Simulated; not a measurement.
Ge

Input

```
crystal:
  lattice:
    - [0.0, 0.0, -2.8186432096]
    - [-2.5738610839, -2.5731635146, -1.4093216048]
    - [-10.2954443357, 10.2926540583, 0.0]
  atoms:
    - { symbol: Ge, position: [0.2502114235, 0.75, 0.0625] }
    - { symbol: Ge, position: [0.7502114235, 0.75, 0.8125] }
    - { symbol: Ge, position: [0.2502114235, 0.75, 0.5625] }
    - { symbol: Ge, position: [0.7502114235, 0.75, 0.3125] }
    - { symbol: Ge, position: [0.7497885765, 0.25, 0.4375] }
    - { symbol: Ge, position: [0.2497885765, 0.25, 0.1875] }
    - { symbol: Ge, position: [0.7497885765, 0.25, 0.9375] }
    - { symbol: Ge, position: [0.2497885765, 0.25, 0.6875] }
basis:
  ecutwfc: 500
kpoints:
  mp_grid: { grid: [22, 16, 4] }
hamiltonian:
  xc: r2scan
scf:
  occupations: { method: gaussian, width: 0.15 }
output:
  forces: true
  stress: true
  eigenvalues: true
  write_density: true
  write_potential: true
  elf: true
  volumetric_format: npy
```

Run with:

```sh
dft run input.yaml --threads 2 --pin off --max-ram 5120MiB --backend cpu --events-out ev --progress --plain --runs-dir out
```

Space group I4₁/amd (the symbol depends on the tolerance); a cell that goes back to a database of computed crystals (as listed there, or changed since), not necessarily the ambient phase.

Level of theory: DFT r2SCAN, scalar-relativistic, plane waves, PAW.

The density is the valence pseudo-density of a PAW calculation; it isn't the true density close to the nuclei.

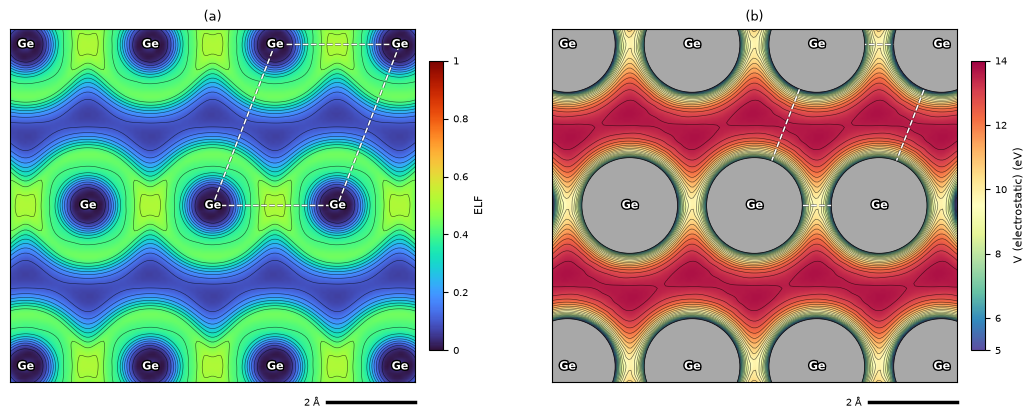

Figure 1. (a) ELF; (b) electrostatic potential energy of an electron on the (001) plane of the calculation cell. Grey discs cover the atomic cores in the potential map.

What does the map show?

The plane passes through Ge nuclei.
Ge–Ge (2.82 Å): the ELF reaches about 0.50 near the midpoint.
Outside the cores the potential energy rises away from the atoms and is highest about 1.9 Å from the nearest atoms; its zero is arbitrary.

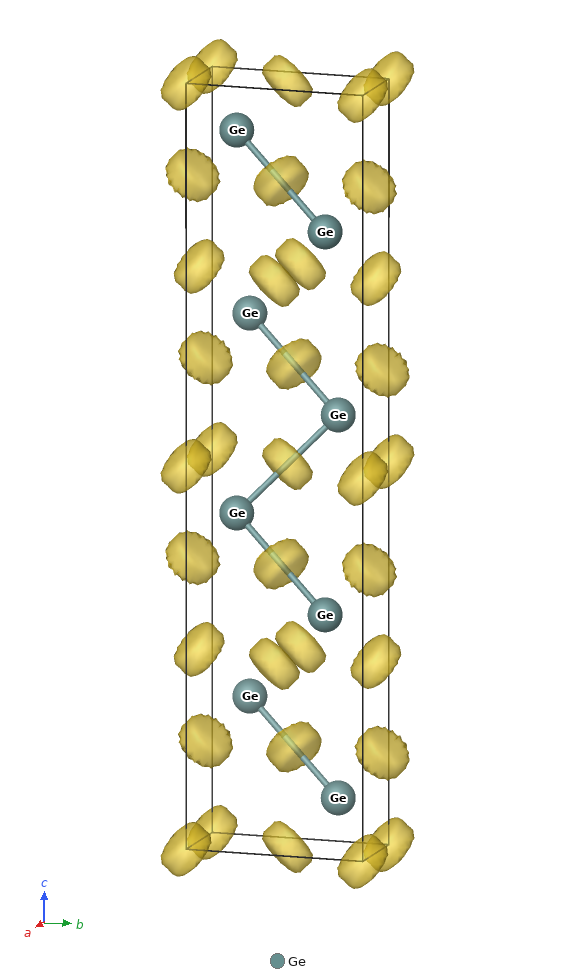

Figure 2. Isosurface of the ELF at 0.55 (yellow), seen slightly off an axis. Core shells and regions of very low density are left out. Sticks mark near contacts.

Where are the electrons localised?

The ELF exceeds this value in 16 regions between bonded Ge–Ge atoms, counted in one cell of 8 atoms. Any copies at cell faces, edges or corners count once. Along the contacts the grid gives the following. Ge–Ge (2.67 Å): the ELF peaks at about 0.65 between the atoms.

Does the calculation give a band gap?

It is metallic or semimetallic at this level of theory: no gap opens.

Cost: the r2SCAN single point behind this (8 atoms in its input) took 3.5 min (wall time) on 2 threads of Intel Xeon 6975P-C (Granite Rapids), with a peak memory of 4.5 GiB. The host was shared, so the time is rough. The program was a development build.
